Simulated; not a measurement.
## C: one change and its effect

System: C (P-1, 2 atoms in the cell).
Method of run 1: DFT, PBE, dispersion d4, plane waves, PAW, no spin polarisation.

The structure derives from an entry of the Crystallography Open Database. Text and figures count atoms from 1; the logs count them from 0 in places.

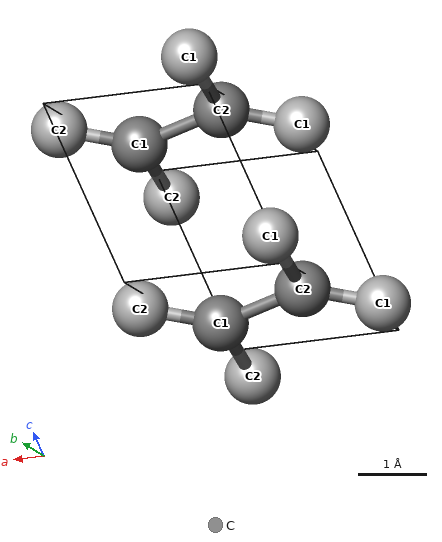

**Figure 1.** The starting structure (ball-and-stick view of the cell of the calculation, set on other vectors, seen at an oblique angle; neighbours outside the cell are drawn fainter; atoms are numbered from 1 in the order of the input). Near neighbours in the crystal (not all of them lie inside the picture): C has 3 C at 1.21 to 1.72 Å.

**Input, run 1**
```yaml
crystal:
  lattice:
    - [0.0, 2.127, 3.348]
    - [1.228, 0.0, 3.348]
    - [1.228, 2.127, 0.0]
  atoms:
    - { symbol: C, position: [0.26083375, 0.78278763, 0.19484055] }
    - { symbol: C, position: [0.79269087, 0.20625065, 0.85713603] }
kpoints:
  mp_grid: { grid: [11, 11, 11] }
scf:
  occupations: { method: fermi_dirac, width: 0.05 }
hamiltonian:
  xc: pbe
  pseudopotentials: { kind: paw }
  dispersion: d4
output:
  forces: true
  stress: true
  efg: { contact_densities: true }
relax:
  f_tol: 0.01
  max_steps: 80
```

Launched with:
```bash
dft run input.yaml --threads 1 --pin off --max-ram 2048MiB --backend cpu --events-out ev --progress --plain --runs-dir out
```

Hardware: 1 thread of Intel Xeon (Granite Rapids), 192 GiB of memory available, shared host.

**Output, shortened to warnings, some set-up lines, iterations and results (run 1)**
```
Warning: output.stress: scf.convergence.dr2_threshold = 1e-7 eV (the SCF's general default) is looser than the 2e-10 eV advised for a printed stress (1e-10 eV for each atom of the cell: 2). What an SCF threshold leaves in a stress goes as its square root, and in the free energy as the threshold itself, and one threshold admits the most on a small cell: of the crystals measured, under no hybrid …
Basis set: ecut = 420 eV, 333 PW (Γ), exchange–correlation on 54×48×36 points (8 copies of the dense FFT grid, shifted against one another)
Symmetry: 2 space group operations
k-points: 666 of 1331
Initial density: superposition of atomic densities (neutral atoms: chi_scale 0, normalization atom), corrected by the library's trained network
[...]
SCF iter   1: F=—  HF=-499.925062 eV  |F-HF|=—  |Δ(HF+E_count)|=         —  Δρ=1.15e-2  dr2=1.24e-2  ethr=1.77e-3  ⟨swp⟩=4.4  Hψ=35140  notcnv=0
SCF iter   2: F=—  HF=-499.924784 eV  |F-HF|=—  |Δ(HF+E_count)|=   2.78e-4  Δρ=6.49e-3  dr2=4.30e-3  ethr=1.56e-4  ⟨swp⟩=1.1  Hψ=10701  notcnv=0
SCF iter   3: F=—  HF=-499.924250 eV  |F-HF|=—  |Δ(HF+E_count)|=   5.34e-4  Δρ=4.39e-4  dr2=1.58e-5  ethr=5.38e-5  ⟨swp⟩=2.9  Hψ=10442  notcnv=0
SCF iter   4: F=—  HF=-499.924263 eV  |F-HF|=—  |Δ(HF+E_count)|=   1.22e-5  Δρ=9.04e-5  dr2=1.10e-6  ethr=1.97e-7  ⟨swp⟩=2.5  Hψ=8078  notcnv=0
SCF iter   5: F=-499.924263 eV  HF=-499.924263 eV  |F-HF|=6.01e-9  |Δ(HF+E_count)|=   1.03e-7  Δρ=1.47e-5  dr2=2.15e-8  ethr=1.37e-8  ⟨swp⟩=2.9  Hψ=8194  notcnv=0
[... 29 lines ...]
SCF iter   4: F=-502.205981 eV  HF=-502.205981 eV  |F-HF|=1.14e-13  |Δ(HF+E_count)|=  2.73e-12  Δρ=6.60e-9  dr2=2.21e-15  ethr=1.00e-12  ⟨swp⟩=1.0  Hψ=5328  notcnv=0
SCF iter   5: F=-502.205981 eV  HF=-502.205981 eV  |F-HF|=2.27e-13  |Δ(HF+E_count)|=  2.27e-13  Δρ=3.38e-9  dr2=4.48e-16  ethr=1.00e-12  ⟨swp⟩=1.0  Hψ=5328  notcnv=0
SCF iter   6: F=-502.205981 eV  HF=-502.205981 eV  |F-HF|=1.14e-13  |Δ(HF+E_count)|=  2.27e-13  Δρ=2.47e-9  dr2=2.63e-16  ethr=1.00e-12  ⟨swp⟩=1.0  Hψ=13320  notcnv=0
SCF 5 converged in 6 iterations: F = -502.205981 eV  dr2 = 2.63e-16
relax step   5: F+E_penalty+E_count = -502.20598119 eV  Δ(F+E_penalty+E_count) = +1.705e-13 eV  max|allowed force component| = 7.113e-4 eV/Å  Δτ_max = 0.0000 Å  (6 SCF iters, …
SCF converged after 6 iterations
Free energy (F): -502.205981 eV
Harris-Foulkes:  -502.205981 eV  (|F-HF|=1.14e-13)
Internal energy: -502.205970 eV  (E = F + TS)
E sigma→0 (E₀):  -502.205976 eV
Entropy (-TS):   -0.000011 eV (-0.005 meV/atom)
Fermi energy:    7.320465 eV
--- Per-component energies (eV) ---
  E_band       = -16.613203
  E_kinetic    = 182.567846
  E_local      = -305.972170  (includes V_loc(G=0)·N_el)
  E_nonlocal   = 54.776417
  E_hartree    = 92.428919
  E_xc         = -96.220827
  E_vxc        = -119.153500  (∫ρ·V_xc dr)
  E_paw        = -198.755755  (= ΣΔE_a)
  E_vpaw       = -13.689648  (= ΣTr[D̂ρ^β])
  E_aug_tail   = 0.000015  (compensation charges beyond the density's cutoff)
  E_ewald      = -230.676511
  E_disp       = -0.353904  (pairwise vdW)
  E_smearing   = -0.000011  (= −TS)
  E_closure    = -0.000000  (closes the sum)
  Σ components = -502.205981   (vs F -502.205981, Δ=0.00e0)
--- Forces (eV/Å), atoms counted from 1 ---
  atom   1  C      0.00068479     0.00071132    -0.00009635
  atom   2  C     -0.00068479    -0.00071132     0.00009635
  max |Σ_I F_I| component: 0.00e0 eV/Å
--- Stress (GPa, compression-positive) ---
        1.961025      -0.001452       0.000000
       -0.001452       1.895003      -0.000005
       -0.000000      -0.000005       0.144001
  P = ⅓ Tr σ = 1.3333 GPa (13.333 kbar)
--- PAW observables at the nuclei: V_zz in 10²¹ V/m², potentials from the cell's mean, atoms counted from 1 ---
  atom   1  C  V_zz =    +2.355949   η = 0.0051   by run symmetry: allowed
            electrostatic potential = -412.970885 V   contact ρ = 867.087136 e/Å³
  atom   2  C  V_zz =    +2.355949   η = 0.0051   by run symmetry: allowed
            electrostatic potential = -412.970885 V   contact ρ = 867.087136 e/Å³
--- Relaxed structure (5 steps of the walk, 5 accepted, 0 SCFs on fresh bases) ---
  F+E_penalty+E_count = -502.20598119 eV   max|allowed force component| = 7.113e-4 eV/Å
  atoms:
    - { symbol: C, position: [0.19350945109924883, 0.8277728654151124, 0.19272958011250352] }
    - { symbol: C, position: [0.8600151689007514, 0.16126541458488775, 0.8592469998874966] }
```

Run 2 used a changed input.

**The two runs side by side**

| quantity | run 1 | run 2 |
| --- | --- | --- |
| outcome | converged | converged |
| free energy per atom (eV) | −251.1030 | −250.9260 |
| pressure (GPa) | 1.33 | 4.59 |
| largest force (eV/Å) | 0.001 | 0.001 |
| SCF iterations | 29 | 29 |
| irreducible k-points | 666 | 666 |
| wall time (shared host) | 16 s | 13 s |

Which change of the input explains these differences?

The change (lines with − go, lines with + come):
```diff
-  dispersion: d4
```

The total energies belong to different models, so their difference says nothing on which is more stable or more accurate. The pressure goes from 1.33 to 4.59 GPa. The dispersion correction adds attraction between all atoms, which pulls the cell inwards and lowers the pressure. The number of SCF iterations is the same.

**Output, shortened to warnings, some set-up lines, iterations and results (run 2)**
```
Warning: output.stress: scf.convergence.dr2_threshold = 1e-7 eV (the SCF's general default) is looser than the 2e-10 eV advised for a printed stress (1e-10 eV for each atom of the cell: 2). What an SCF threshold leaves in a stress goes as its square root, and in the free energy as the threshold itself, and one threshold admits the most on a small cell: of the crystals measured, under no hybrid …
Basis set: ecut = 420 eV, 333 PW (Γ), exchange–correlation on 54×48×36 points (8 copies of the dense FFT grid, shifted against one another)
Symmetry: 2 space group operations
k-points: 666 of 1331
Initial density: superposition of atomic densities (neutral atoms: chi_scale 0, normalization atom), corrected by the library's trained network
[...]
SCF iter   1: F=—  HF=-499.570703 eV  |F-HF|=—  |Δ(HF+E_count)|=         —  Δρ=1.15e-2  dr2=1.24e-2  ethr=1.77e-3  ⟨swp⟩=4.4  Hψ=35140  notcnv=0
SCF iter   2: F=—  HF=-499.570424 eV  |F-HF|=—  |Δ(HF+E_count)|=   2.78e-4  Δρ=6.49e-3  dr2=4.30e-3  ethr=1.56e-4  ⟨swp⟩=1.1  Hψ=10701  notcnv=0
SCF iter   3: F=—  HF=-499.569891 eV  |F-HF|=—  |Δ(HF+E_count)|=   5.34e-4  Δρ=4.39e-4  dr2=1.58e-5  ethr=5.38e-5  ⟨swp⟩=2.9  Hψ=10442  notcnv=0
SCF iter   4: F=—  HF=-499.569903 eV  |F-HF|=—  |Δ(HF+E_count)|=   1.22e-5  Δρ=9.04e-5  dr2=1.10e-6  ethr=1.97e-7  ⟨swp⟩=2.5  Hψ=8078  notcnv=0
SCF iter   5: F=-499.569903 eV  HF=-499.569903 eV  |F-HF|=6.01e-9  |Δ(HF+E_count)|=   1.03e-7  Δρ=1.47e-5  dr2=2.15e-8  ethr=1.37e-8  ⟨swp⟩=2.9  Hψ=8194  notcnv=0
[... 29 lines ...]
SCF iter   4: F=-501.852077 eV  HF=-501.852077 eV  |F-HF|=5.68e-14  |Δ(HF+E_count)|=  3.13e-12  Δρ=6.51e-9  dr2=2.17e-15  ethr=1.00e-12  ⟨swp⟩=1.0  Hψ=5328  notcnv=0
SCF iter   5: F=-501.852077 eV  HF=-501.852077 eV  |F-HF|=1.71e-13  |Δ(HF+E_count)|=    0.00e0  Δρ=3.28e-9  dr2=4.22e-16  ethr=1.00e-12  ⟨swp⟩=1.0  Hψ=5328  notcnv=0
SCF iter   6: F=-501.852077 eV  HF=-501.852077 eV  |F-HF|=2.27e-13  |Δ(HF+E_count)|=  1.14e-13  Δρ=2.45e-9  dr2=2.59e-16  ethr=1.00e-12  ⟨swp⟩=1.0  Hψ=13320  notcnv=0
SCF 5 converged in 6 iterations: F = -501.852077 eV  dr2 = 2.59e-16
relax step   5: F+E_penalty+E_count = -501.85207722 eV  Δ(F+E_penalty+E_count) = +1.705e-13 eV  max|allowed force component| = 8.486e-4 eV/Å  Δτ_max = 0.0000 Å  (6 SCF iters, …
SCF converged after 6 iterations
Free energy (F): -501.852077 eV
Harris-Foulkes:  -501.852077 eV  (|F-HF|=2.27e-13)
Internal energy: -501.852066 eV  (E = F + TS)
E sigma→0 (E₀):  -501.852072 eV
Entropy (-TS):   -0.000011 eV (-0.005 meV/atom)
Fermi energy:    7.320445 eV
--- Per-component energies (eV) ---
  E_band       = -16.613204
  E_kinetic    = 182.567845
  E_local      = -305.972172  (includes V_loc(G=0)·N_el)
  E_nonlocal   = 54.776417
  E_hartree    = 92.428919
  E_xc         = -96.220827
  E_vxc        = -119.153500  (∫ρ·V_xc dr)
  E_paw        = -198.755755  (= ΣΔE_a)
  E_vpaw       = -13.689648  (= ΣTr[D̂ρ^β])
  E_aug_tail   = 0.000015  (compensation charges beyond the density's cutoff)
  E_ewald      = -230.676510
  E_smearing   = -0.000011  (= −TS)
  E_closure    = -0.000000  (closes the sum)
  Σ components = -501.852077   (vs F -501.852077, Δ=0.00e0)
--- Forces (eV/Å), atoms counted from 1 ---
  atom   1  C      0.00084858     0.00069145    -0.00020757
  atom   2  C     -0.00084858    -0.00069145     0.00020757
  max |Σ_I F_I| component: 0.00e0 eV/Å
--- Stress (GPa, compression-positive) ---
        4.926026      -0.001801       0.000000
       -0.001801       4.863458      -0.000012
        0.000000      -0.000012       3.983508
  P = ⅓ Tr σ = 4.5910 GPa (45.910 kbar)
--- PAW observables at the nuclei: V_zz in 10²¹ V/m², potentials from the cell's mean, atoms counted from 1 ---
  atom   1  C  V_zz =    +2.355949   η = 0.0051   by run symmetry: allowed
            electrostatic potential = -412.970884 V   contact ρ = 867.087136 e/Å³
  atom   2  C  V_zz =    +2.355949   η = 0.0051   by run symmetry: allowed
            electrostatic potential = -412.970884 V   contact ρ = 867.087136 e/Å³
--- Relaxed structure (5 steps of the walk, 5 accepted, 0 SCFs on fresh bases) ---
  F+E_penalty+E_count = -501.85207722 eV   max|allowed force component| = 8.486e-4 eV/Å
  atoms:
    - { symbol: C, position: [0.19351122041891144, 0.827772094585503, 0.1927291593455368] }
    - { symbol: C, position: [0.8600133995810887, 0.1612661854144971, 0.8592474206544632] }
```

For both runs: Warnings: the SCF threshold is looser than advised for the printed stress.
